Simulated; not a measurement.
Run report: Sb$_{8}$Te$_{12}$CS$_{2}$, single-point calculation (part 1 of 2)

Sb$_{8}$Te$_{12}$CS$_{2}$ (slab, 23 atoms in the cell), computed with DFT PBE+D3(BJ), scalar-relativistic, plane waves, PAW, no spin polarisation.

The structure derives from an entry of the Crystallography Open Database. It belongs to a series of runs on one base structure; here: the whole at its places in the relaxed adsorbed structure. Figures and captions count atoms from 1; the log counts them from 0 in places.

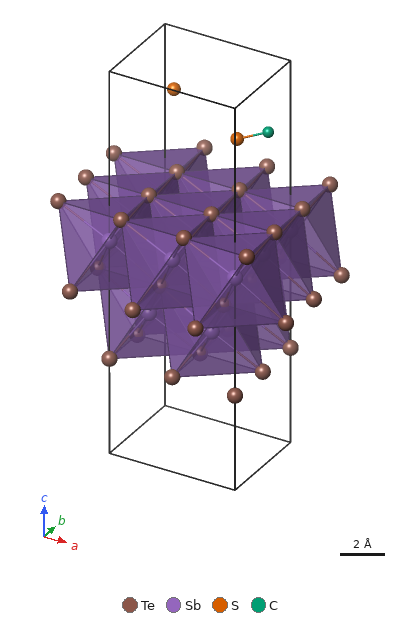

Figure 1. The structure as given in the input (polyhedral view of the cell of the calculation, with the vacuum cut short, seen slightly off an axis; polyhedra are completed across the faces of the cell).

### The input
```yaml
crystal:
  lattice:
    - [8.5462928791, 0.0, 0.0]
    - [-4.2731464396, 7.4013067415, 0.0]
    - [0.0, 0.0, 25.3550854959]
  atoms:
    - { symbol: Te, position: [0.5, 0.5, 0.3155185574] }
    - { symbol: Te, position: [0.5, 0.0, 0.3155185574] }
    - { symbol: Te, position: [0.0, 0.5, 0.3155185574] }
    - { symbol: Te, position: [0.0, 0.0, 0.3155185574] }
    - { symbol: Sb, position: [0.6666666667, 0.3333333333, 0.3831921653] }
    - { symbol: Sb, position: [0.6666666667, 0.8333333333, 0.3831921653] }
    - { symbol: Sb, position: [0.1666666667, 0.3333333333, 0.3831921653] }
    - { symbol: Sb, position: [0.1666666667, 0.8333333333, 0.3831921653] }
    - { symbol: Te, position: [0.3330909287, 0.1671404643, 0.4605069819] }
    - { symbol: Te, position: [0.3330805179, 0.6659321543, 0.4605107956] }
    - { symbol: Te, position: [0.8337463165, 0.1668635244, 0.4602779752] }
    - { symbol: Te, position: [0.833360485, 0.6666628156, 0.4606514669] }
    - { symbol: Sb, position: [0.5002173746, 0.5000469015, 0.5384024803] }
    - { symbol: Sb, position: [0.4999270678, -0.0001216173, 0.5373045204] }
    - { symbol: Sb, position: [0.0002105832, 0.4999874536, 0.5380108787] }
    - { symbol: Sb, position: [0.0002324592, 0.0001325884, 0.5380105407] }
    - { symbol: Te, position: [0.6661639151, 0.331314415, 0.6043875772] }
    - { symbol: Te, position: [0.6661834344, 0.8347703669, 0.6043887658] }
    - { symbol: Te, position: [0.1668924357, 0.3334055714, 0.6048085945] }
    - { symbol: Te, position: [0.1678135233, 0.8338793573, 0.6039830295] }
    - { symbol: S, position: [0.1480190584, 0.8258826066, 0.759905038] }
    - { symbol: C, position: [-0.0552544129, 0.7231146651, 0.7435266208] }
    - { symbol: S, position: [-0.2571506549, 0.6210386175, 0.7258023928] }
basis:
  ecutwfc: 420
kpoints:
  mp_grid: { grid: [2, 2, 1] }
hamiltonian:
  xc: pbe
  dispersion: d3bj
scf:
  occupations: { method: gaussian, width: 0.05 }
output:
  forces: true
  eigenvalues: true
  write_density: true
  volumetric_format: npy
efield:
  axis: 3
  dipole_correction: true
  ramp_width: 0.04
```

Machine: 4 threads of Arm Neoverse V2, 24 GiB of memory available, shared host.

Launch command:
```bash
dft run input.yaml --threads 4 --pin off --max-ram 10240MiB --backend cpu --events-out ev --progress --plain --runs-dir out
```

### Log
```
Engine: dft, aarch64-unknown-linux-gnu
Pseudopotentials: kind: paw
Pseudopotential: Te, paw, valence charge 16, recommended cutoff 420 eV (normal), Te.paw
Pseudopotential: Sb, paw, valence charge 15, recommended cutoff 420 eV (normal), Sb.paw
Pseudopotential: S, paw, valence charge 6, recommended cutoff 420 eV (normal), S.paw
Pseudopotential: C, paw, valence charge 4, recommended cutoff 420 eV (normal), C.paw
Functional definition: PBE
  parameter kappa = 0.804
  parameter beta = 0.06672455060314922
  exchange = pbe_x(kappa = kappa, mu = beta*pi^2/3)
  correlation = pbe_c(beta = beta)
Crystal: 23 atoms, lattice volume = 1603.804 Å³
Basis set: ecut = 420 eV, 31327 PW (Γ), exchange–correlation on 120×120×360 points (8 copies of the dense FFT grid, shifted against one another)
Bands: 197, of which v1, the nominal top of the filled ones, is band 164 counted from 1 (163 counted from 0)
Symmetry: 1 space group operations
Space group: P1 (ITA 1), of the structure as read, at distance tolerance 1.2e-4 Å
k-points: 4
Non-local potential: Te, projectors of the file, l = 0: 2, l = 1: 2, l = 2: 2, l = 3: 2
Non-local potential: Sb, projectors of the file, l = 0: 2, l = 1: 2, l = 2: 2, l = 3: 2
Non-local potential: S, projectors of the file, l = 0: 2, l = 1: 2, l = 2: 2
Non-local potential: C, projectors of the file, l = 0: 2, l = 1: 2, l = 2: 1
PAW form: soft (Blöchl's): semilocal exchange-correlation on the pseudo side does not see the compensation charge
PAW one-centre angular grid: Te, 590 points (default); XC on 64 Gauss nodes
PAW one-centre angular grid: Sb, 590 points (default); XC on 64 Gauss nodes
PAW one-centre angular grid: S, 110 points (default); XC on 64 Gauss nodes
PAW one-centre angular grid: C, 110 points (default); XC on 64 Gauss nodes
Initial density: superposition of atomic densities (neutral atoms: chi_scale 0, normalization atom), corrected by the library's trained network
Initial wavefunctions: pseudopotential atomic-orbital guess
Functional: x = pbe(κ = 0.804, μ = 0.2195149727645171), c = pbe(β = 0.06672455060314922)
SCF iter   1: F=—  HF=-137699.769055 eV  |F-HF|=—  |Δ(HF+E_count)|=         —  Δρ=1.68e-3  dr2=3.55e-1  ethr=1.77e-3  p=-0.159 e·Å  D=-1.80e-2 V/Å  ΔV_dip=0.46 eV  dr2_dipole=4.26e-2  V_vac-E_F(+/−)=4.92/4.46 eV  ⟨swp⟩=8.0  Hψ=3401  notcnv=0  defer=35
efield: sawtooth ramp at fractional position 0.0177 (placed from the atoms, in the widest stretch of the axis that holds none; the zero of the levels goes with the place), width 0.0400; the density the first Hamiltonian is built on has a dipole p = -0.159 e·Å; the dipole correction subtracts the counter field D = -1.80e-2 V/Å, which shifts the + side's vacuum level by +0.46 eV against the − side's; the planar-averaged density in the ramp window peaks in size at 6.6e-6 e/Å³
preconditioner: auto → Resta (q_TF=auto, 2.094 Å⁻¹)  ε∞=2.6  [insulator: Δε(μ)=0.763 eV  Ē_g=8.126 eV  σ=0.050 eV  W_gap=1.00  n_scr=238 (ndim 8)  ℏωp=10.4 eV  f_vac=0.533  D(μ)=0.00/eV (n_scr^D=0)  ε∞_Penn≈2.6  vacuum switching on, ρ_ref=4.8e-3 e/Å³]
SCF iter   2: F=—  HF=-137699.803170 eV  |F-HF|=—  |Δ(HF+E_count)|=   3.41e-2  Δρ=2.06e-3  dr2=1.37e0  ethr=1.08e-4  p=0.045 e·Å  D=5.03e-3 V/Å  ΔV_dip=-0.13 eV  dr2_dipole=4.33e-1  V_vac-E_F(+/−)=4.73/4.86 eV  ⟨swp⟩=3.0  Hψ=1132  notcnv=0  defer=102
SCF iter   3: F=—  HF=-137699.759468 eV  |F-HF|=—  |Δ(HF+E_count)|=   4.37e-2  Δρ=1.26e-3  dr2=7.81e-1  ethr=1.08e-4  p=-0.137 e·Å  D=-1.55e-2 V/Å  ΔV_dip=0.39 eV  dr2_dipole=4.20e-1  V_vac-E_F(+/−)=4.91/4.52 eV  ⟨swp⟩=3.5  Hψ=882  notcnv=0  defer=102
SCF iter   4: F=—  HF=-137699.716971 eV  |F-HF|=—  |Δ(HF+E_count)|=   4.25e-2  Δρ=4.62e-4  dr2=3.85e-2  ethr=1.08e-4  p=-0.055 e·Å  D=-6.23e-3 V/Å  ΔV_dip=0.16 eV  dr2_dipole=2.47e-2  V_vac-E_F(+/−)=4.77/4.61 eV  ⟨swp⟩=1.2  Hψ=910  notcnv=0  defer=102
SCF iter   5: F=—  HF=-137699.716438 eV  |F-HF|=—  |Δ(HF+E_count)|=   5.33e-4  Δρ=2.23e-4  dr2=2.10e-3  ethr=1.17e-5  p=-0.007 e·Å  D=-7.50e-4 V/Å  ΔV_dip=0.02 eV  dr2_dipole=6.80e-4  V_vac-E_F(+/−)=4.67/4.65 eV  ⟨swp⟩=2.0  Hψ=861  notcnv=0  defer=102
SCF iter   6: F=—  HF=-137699.716606 eV  |F-HF|=—  |Δ(HF+E_count)|=   1.68e-4  Δρ=8.47e-5  dr2=1.52e-4  ethr=6.39e-7  p=0.012 e·Å  D=1.40e-3 V/Å  ΔV_dip=-0.04 eV  dr2_dipole=7.90e-6  V_vac-E_F(+/−)=4.63/4.67 eV  ⟨swp⟩=2.0  Hψ=942  notcnv=0  defer=102
SCF iter   7: F=—  HF=-137699.716674 eV  |F-HF|=—  |Δ(HF+E_count)|=   6.88e-5  Δρ=3.67e-5  dr2=2.90e-5  ethr=4.62e-8  p=0.015 e·Å  D=1.70e-3 V/Å  ΔV_dip=-0.04 eV  dr2_dipole=4.24e-7  V_vac-E_F(+/−)=4.63/4.67 eV  ⟨swp⟩=2.0  Hψ=942  notcnv=0  defer=102
SCF iter   8: F=—  HF=-137699.716289 eV  |F-HF|=—  |Δ(HF+E_count)|=   3.85e-4  Δρ=1.34e-5  dr2=5.66e-6  ethr=8.84e-9  p=0.016 e·Å  D=1.76e-3 V/Å  ΔV_dip=-0.04 eV  dr2_dipole=6.22e-7  V_vac-E_F(+/−)=4.63/4.67 eV  ⟨swp⟩=2.0  Hψ=1017  notcnv=0  defer=102
SCF iter   9: F=—  HF=-137699.716290 eV  |F-HF|=—  |Δ(HF+E_count)|=   6.55e-7  Δρ=6.79e-6  dr2=1.41e-6  ethr=1.73e-9  p=0.016 e·Å  D=1.79e-3 V/Å  ΔV_dip=-0.05 eV  dr2_dipole=1.22e-8  V_vac-E_F(+/−)=4.63/4.67 eV  ⟨swp⟩=2.0  Hψ=942  notcnv=0  defer=102
SCF iter  10: F=—  HF=-137699.716290 eV  |F-HF|=—  |Δ(HF+E_count)|=   3.76e-7  Δρ=1.76e-6  dr2=1.05e-7  ethr=4.28e-10  p=0.016 e·Å  D=1.75e-3 V/Å  ΔV_dip=-0.04 eV  dr2_dipole=1.13e-8  V_vac-E_F(+/−)=4.63/4.67 eV  ⟨swp⟩=2.0  Hψ=942  notcnv=0  defer=102
SCF iter  11: F=-137699.716290 eV  HF=-137699.716290 eV  |F-HF|=2.78e-8  |Δ(HF+E_count)|=   1.06e-7  Δρ=8.07e-7  dr2=1.37e-8  ethr=3.05e-11  p=0.016 e·Å  D=1.75e-3 V/Å  ΔV_dip=-0.04 eV  dr2_dipole=7.48e-10  V_vac-E_F(+/−)=4.63/4.67 eV  ⟨swp⟩=17.8  Hψ=4446  notcnv=0
SCF 1 converged in 11 iterations: F = -137699.716290 eV  dr2 = 1.37e-8
  greatest PAW one-centre occupation: 0.998 electrons in one spin orbital (limit 2), on the Te atom at site 10 (counted from 0), in its partial waves of l = 2
```

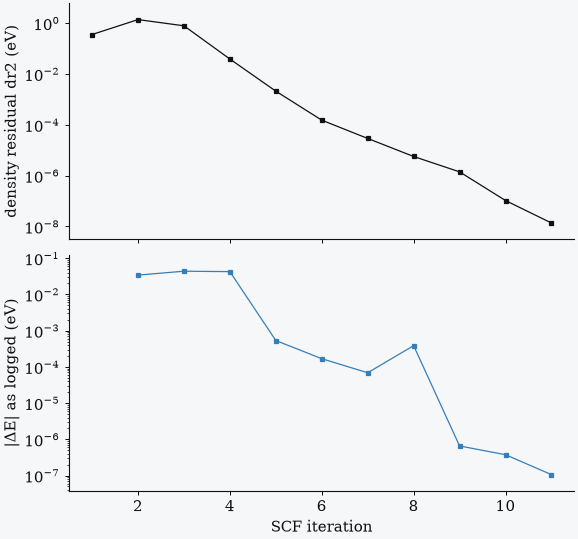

Figure 2. Convergence of the self-consistent field: density residual dr2 and size of the energy change against the SCF iteration. The residual comes down, with one marked jump up, by a factor of about 4, at step 2.

```
SCF converged after 11 iterations
Free energy (F): -137699.716290 eV
Harris-Foulkes:  -137699.716290 eV  (|F-HF|=2.78e-8)
Internal energy: -137699.716290 eV  (E = F + TS)
E sigma→0 (E₀):  -137699.716290 eV
Fermi energy:    1.270790 eV
Dipole field:    D = 0.001762 V/Å  (p = 0.015621 e·Å, saw-weighted, corrected)
Work function:   Φ+ = 4.6258 eV   Φ− = 4.6705 eV
Levels:          The Fermi level and band energies are counted from a zero that moves with the ramp; work functions are not
--- Per-component energies (eV) ---
  E_band       = -7080.634030
  E_kinetic    = 4108.956170
  E_local      = -257516.334009  (includes V_loc(G=0)·N_el)
  E_nonlocal   = -747.339741
  E_hartree    = 128913.645638
  E_xc         = -2834.473831
  E_vxc        = -2243.356596  (∫ρ·V_xc dr)
  E_paw        = -93839.209156  (= ΣΔE_a)
  E_vpaw       = -8510.782510  (= ΣTr[D̂ρ^β])
  E_aug_tail   = -0.002252  (compensation charges beyond the density's cutoff)
  E_efield     = 0.000014  (sawtooth field / dipole correction)
  E_vefield    = 0.932558  (∫n·V_field dr)
  E_ewald      = 84222.722286
  E_disp       = -7.681410  (pairwise vdW)
  E_smearing   = -0.000000  (= −TS)
  E_closure    = -0.000000  (closes the sum)
  Σ components = -137699.716290   (vs F -137699.716290, Δ=0.00e0)
--- Forces (eV/Å), atoms counted from 1 ---
  atom   1  Te     0.00531825     0.00307143     0.14786474
  atom   2  Te    -0.00161818    -0.00108715     0.15228674
  atom   3  Te    -0.00987347     0.00714060     0.15305584
  atom   4  Te     0.00103304    -0.01195582     0.15317763
  atom   5  Sb     0.00388163    -0.00082984    -0.14738265
  atom   6  Sb     0.00139479     0.00342917    -0.14735556
  atom   7  Sb     0.00077423    -0.00007967    -0.15927841
  atom   8  Sb    -0.00255227    -0.00173085    -0.14258161
  atom   9  Te    -0.00042724    -0.00005478    -0.00411129
  atom  10  Te     0.00043344    -0.00142128    -0.00449448
  atom  11  Te     0.00110624     0.00006446    -0.00310080
  atom  12  Te     0.00053273     0.00020410    -0.00306478
  atom  13  Sb    -0.00143368    -0.00009594    -0.00449952
  atom  14  Sb    -0.00068998     0.00102120    -0.00307937
  atom  15  Sb    -0.00074622     0.00156928    -0.00293979
  atom  16  Sb     0.00000988    -0.00054795    -0.00349094
  atom  17  Te     0.00104462     0.00046947     0.00506235
  atom  18  Te     0.00094501     0.00029956     0.00553219
  atom  19  Te    -0.00057053    -0.00023733     0.00393824
  atom  20  Te    -0.00070675    -0.00119621     0.00472195
  atom  21  S      0.02993771     0.01777810     0.00327292
  atom  22  C     -0.00359669    -0.00176767     0.01028183
  atom  23  S     -0.02417838    -0.01403230    -0.01381255
  max |Σ_I F_I| component: 1.82e-5 eV/Å
--- Band table (eV) ---
  k-point 0: bands = ["-35.5475", "-35.5471", "-35.5470", "-35.5462", "-35.5439", "-35.5437", "-35.5402", "-35.5402", "-35.5217", "-35.5214", "-35.5205", "-35.5205", "-35.5177", "-35.5170", "-35.5136", "-35.5128", "-35.5098", "-35.5093", "-35.5054", "-35.5012", "-35.4969", "-35.4968", "-35.4961", "-35.4955", "-35.4952", "-35.4947", "-35.4904", "-35.4903", "-35.4902", "-35.4899", "-35.4857", "-35.4833", "-35.4780", "-35.4776", "-35.4765", "-35.4762", "-35.4747", "-35.4741", "-35.4734", "-35.4732",
      "-35.4729", "-35.4728", "-35.4724", "-35.4719", "-35.4708", "-35.4695", "-35.4679", "-35.4670", "-35.4645", "-35.4631", "-35.4627", "-35.4573", "-35.4307", "-35.4304", "-35.4300", "-35.4295", "-35.4249", "-35.4245", "-35.4232", "-35.4229", "-28.2834", "-28.2831", "-28.2828", "-28.2806", "-28.2805", "-28.2800", "-28.2791", "-28.2786", "-28.2785", "-28.2777", "-28.2770", "-28.2765", "-28.2760", "-28.2748", "-28.2731", "-28.2643", "-28.2637", "-28.2634", "-28.2631", "-28.2626",
      "-28.2623", "-28.2615", "-28.2607", "-28.2606", "-28.2604", "-28.2601", "-28.2594", "-28.2587", "-28.2587", "-28.2581", "-28.2579", "-28.2575", "-28.2566", "-28.2561", "-28.2554", "-28.2552", "-28.2551", "-28.2532", "-28.2515", "-28.2512", "-15.5214", "-13.3862", "-11.7665", "-11.1413", "-10.0571", "-9.9512", "-9.9477", "-9.9461", "-9.8830", "-9.8762", "-9.8733", "-9.7795", "-9.7791", "-9.7768", "-8.2263", "-8.2241", "-8.2194", "-7.5861", "-7.5858", "-7.5820",
      "-7.2495", "-6.8458", "-5.6600", "-4.7851", "-4.1318", "-4.1310", "-4.1230", "-3.7732", "-3.7310", "-2.6773", "-2.6665", "-2.6665", "-2.5493", "-2.5491", "-2.5347", "-2.2397", "-2.2388", "-2.2386", "-1.5225", "-1.5197", "-1.5144", "-1.3226", "-1.2973", "-1.2166", "-1.1393", "-0.9509", "-0.9454", "-0.6497", "-0.6466", "-0.4133", "-0.3851", "-0.3656", "-0.3620", "-0.3522", "-0.0407", "-0.0365", "-0.0356", "-0.0352", "0.1282", "0.1351",
      "0.1833", "0.1944", "0.1951", "0.5949", "1.6479", "2.0216", "2.0232", "2.0905", "2.0923", "2.1189", "2.6874", "2.7153", "2.7385", "2.7771", "2.7973", "2.8281", "3.0513", "3.0798", "3.1063", "3.1504", "3.1646", "4.0581", "4.0696", "4.0902", "4.2342", "4.2394", "4.2424", "4.4918", "4.4944", "4.5075", "4.9500", "5.1295", "5.1681", "5.1997", "5.3987", "5.9106", "5.9521"]
```

The PBE+D3(BJ) single point behind this (23 atoms in its input) needed 33 s on 4 threads of Arm Neoverse V2. The machine was shared with other jobs. The program was a development build.
